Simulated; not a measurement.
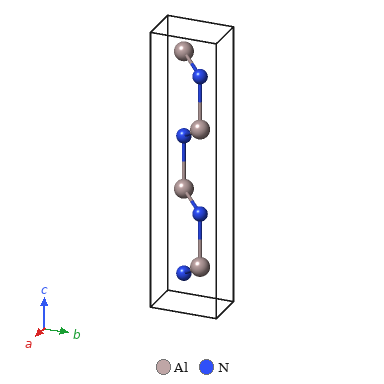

System: AlN, space group P6_3mc (No. 186). The picture shows the cell.

Structure:
```xyz
8
Lattice="-3.1110 0.0000 0.0000 -1.5555 -2.6942 0.0000 0.0000 0.0000 9.9560" Properties=species:S:1:pos:R:3 pbc="T T T"
Al   -1.5555   -0.8981    8.9977
Al   -1.5555   -0.8981    4.0197
Al   -3.1110   -1.7961    1.5307
Al   -3.1110   -1.7961    6.5087
N    -1.5555   -0.8981    0.9583
N    -1.5555   -0.8981    5.9363
N    -3.1110   -1.7961    3.4473
N    -3.1110   -1.7961    8.4253
```

Computed with an electronic-structure code: rigid slide of a crystal across a plane by tilting cell vector c, one fault a cell, unrelaxed, by plane-wave density functional theory with PAW datasets, free energies less that of the undisturbed cell; scalar-relativistic. Level: r2SCAN, no spin polarisation.

| setting | value |
| --- | --- |
| wave cutoff | 500 eV |
| k mesh | 8×8×3 |
| occupations | Gaussian |
| smearing width | 0.05 eV |
| k shift | (0, 0, 0) (mesh steps) |
| start | as given |
| height of the cut | 0 (fraction of cell vector c) |
| slip vector | (1, 0) (multiples of cell vectors a and b) |

The points at slip 0.6, 0.7, 0.8 and 0.9 follow from computed ones by symmetry.

Predict the fault energy, shear traction and gap on the k mesh against slip. The slip takes the values 0.0, 0.1, 0.2, 0.3, 0.4, 0.5, 0.6, 0.7, 0.8, 0.9.

The highest fault energy among the points, a lower bound to the barrier to rigid slip along this vector, is 3080 mJ/m² at slip 0.5; no local minimum, hence no metastable fault, shows among the points. The shear traction goes from 0.00 GPa at slip 0.0 to −15.43 GPa at 0.9, not monotonically, with a high of 31.34 GPa at 0.3 and a low of −31.34 GPa at 0.7. The gap on the k mesh stays open and runs from 4.798 eV at slip 0.0 to 4.670 eV at 0.9, with its least value, 3.716 eV, at 0.5. The spacing at cut is 1.92 Å.

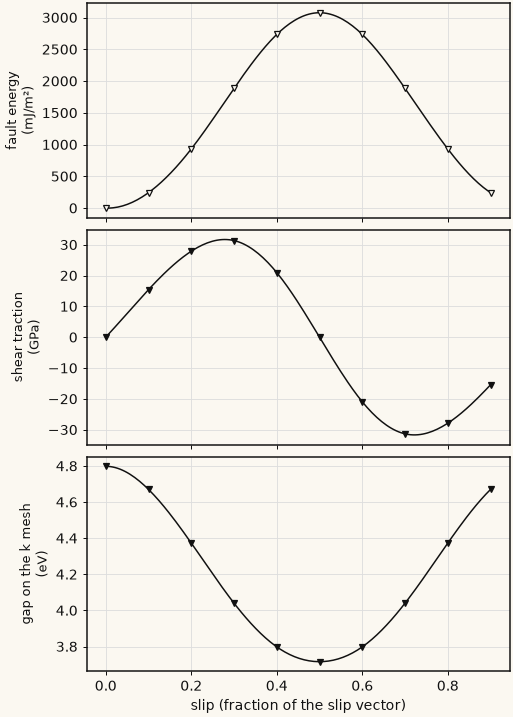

Note: odd k mesh can miss points on the zone edge; reference crystal is not relaxed.

Run times: 6 of the runs behind this (r2SCAN single point; inputs of 8 atoms) took 13 to 48 s of wall time each (median 39 s), on 2 threads of Intel Xeon at 2.5 GHz (Skylake/Cascade Lake). Launch command: `dft run input.yaml --threads 2 --pin off --max-ram 5120MiB --backend cpu --events-out ev --progress --plain --runs-dir out`. The hosts were shared with other jobs. The program was a development build.
